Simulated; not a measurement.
Consider SnAu.

```xyz
4
Lattice="-2.1053 -3.7469 -0.0300 -4.3652 0.0892 -0.0261 -0.0334 -0.0250 -5.6848" Properties=species:S:1:pos:R:3 pbc="T T T"
Sn   -2.2228   -1.2414   -4.2832
Sn   -4.2815   -2.4415   -1.4591
Au   -0.0361   -0.0257   -5.6841
Au   -6.4843   -3.6692   -2.8978
```

Space group P-1; changed on purpose from its base cell (all atoms moved at random, sigma 0.15 A a component, cell strained at random, sigma 0.03; relaxed back); computed pressure about −3 GPa in this cell.

The calculation used an electronic-structure code, DFT PBEsol, scalar-relativistic, plane waves, PAW.

> What will maps of the valence pseudo-density and electron localisation function show?

Au–Au (2.84 Å): ρ at the midpoint is about 0.31 e/Å³; the ELF is about 0.25 at the midpoint: no shared electron pair shows on this line.
Sn–Au (2.87 Å): ρ is about 0.3 e/Å³ halfway; the ELF is about 0.35 at the midpoint.
Sn–Au (2.91 Å): the density is about 0.28 e/Å³ at the midpoint; the ELF is about 0.35 at the midpoint (no shared electron pair shows on this line).

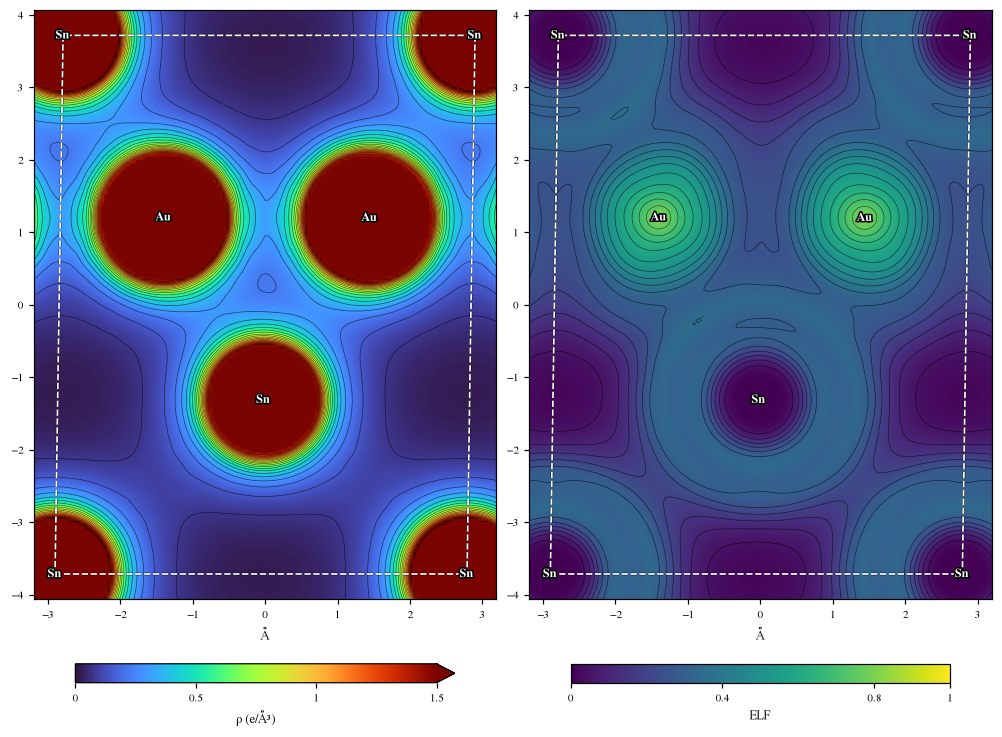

Computed valence pseudo-density and electron localisation function on the (11̄0) plane of the conventional cell, in this order. 

Core electrons are frozen (PAW), and the valence fields are smoothed inside the atomic spheres.

Run time: the PBEsol relaxation behind this (4 atoms in its input) took 2.8 min (wall time) on 2 threads of Intel Xeon 6975P-C (Granite Rapids), with a peak memory of 1.4 GiB. Launch command: `dft run input.yaml --threads 2 --pin off --max-ram 5120MiB --backend cpu --events-out ev --progress --plain --runs-dir out`. The host was shared, so the time is rough. The program was a development build.
